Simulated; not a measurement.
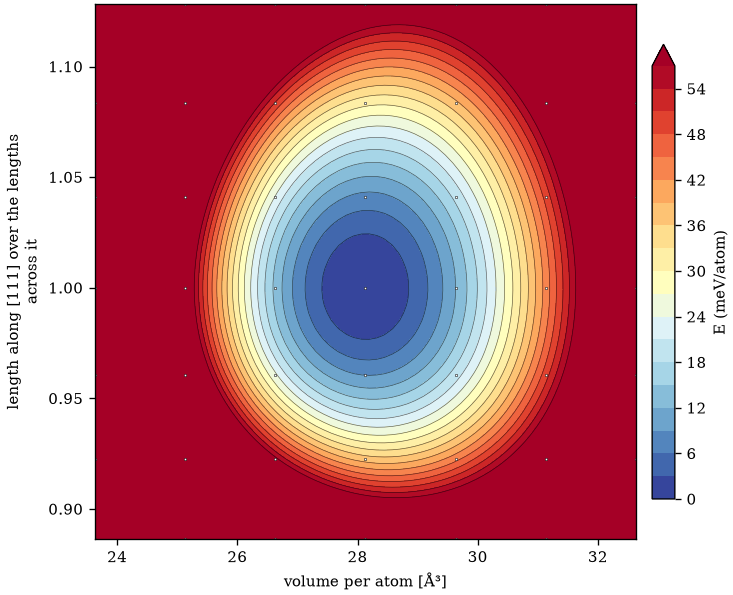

CdSe (F-43m, No. 216; 2 atoms in the cell). The energy is mapped over volume and the cell's shape. First axis: volume per atom. Second axis: length along [111] over the lengths across it, relative to the cubic cell. Nothing is relaxed (fractional coordinates fixed). Grid: 7 × 7 points. Points are written as (first, second). Energies: meV/atom, counted from the lowest grid point. Method: DFT PBEsol, scalar-relativistic, plane waves, PAW. Settings: cutoff 420 eV, k-mesh 10×10×10, gaussian smearing 0.05 eV, no spin polarisation.

In the figure: filled contours, dots at the grid points, one colour for all values above the top of the scale. Between grid points the surface is interpolated.

Question: Estimate the position of the minimum and the force constants in these coordinates.

Answer: The interpolated minimum is at volume per atom ≈ 28.13 Å³, the second coordinate ≈ 1.000. The curvatures there are about 0.023 eV/(Å³)² and 21 eV, with a cross term of about 0 eV/Å³ (per cell of 2 atoms). Round the minimum the two coordinates are nearly uncoupled.

Timing: the run behind this (2 atoms in its input) took 8.4 min of wall time on one thread of Arm Neoverse V2. The command was `dft run input.yaml --threads 1 --pin off --max-ram 2048MiB --backend cpu --events-out ev --progress --plain --runs-dir out`. The host was shared, so the time is rough. The program was a development build.
